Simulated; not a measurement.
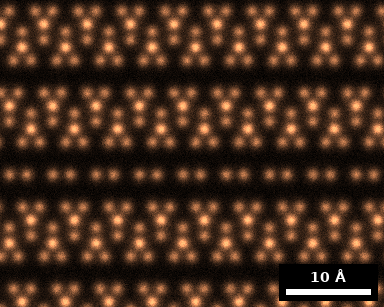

iDPC-like image of ZrS3 (P2_1/m, No. 11) along [010]. Simulated as the projected potential of neutral atoms (B = 0.3 Å²) blurred by a 0.71 Å probe, the thin-sample limit of integrated differential phase contrast. The display is stretched by a gamma of 0.8; percentages refer to the linear signal. Shot noise was added.

One planar defect was built into the perfect crystal by geometry alone, without relaxation. Host structure: the end point of a relaxation with the program, DFT PBE, scalar-relativistic, plane waves, PAW.

Question: Where does the periodic pattern break, and how?

Answer: A twin boundary runs horizontally about 21 Å below the top edge. The part above it is the mirror image of the part below, so slanted rows of columns change direction there; the row on the boundary belongs to both.

Time and hardware: the PBE cell relaxation behind this (8 atoms in its input) took 13 min of wall time on one thread (processor not recorded). The program was a development build.
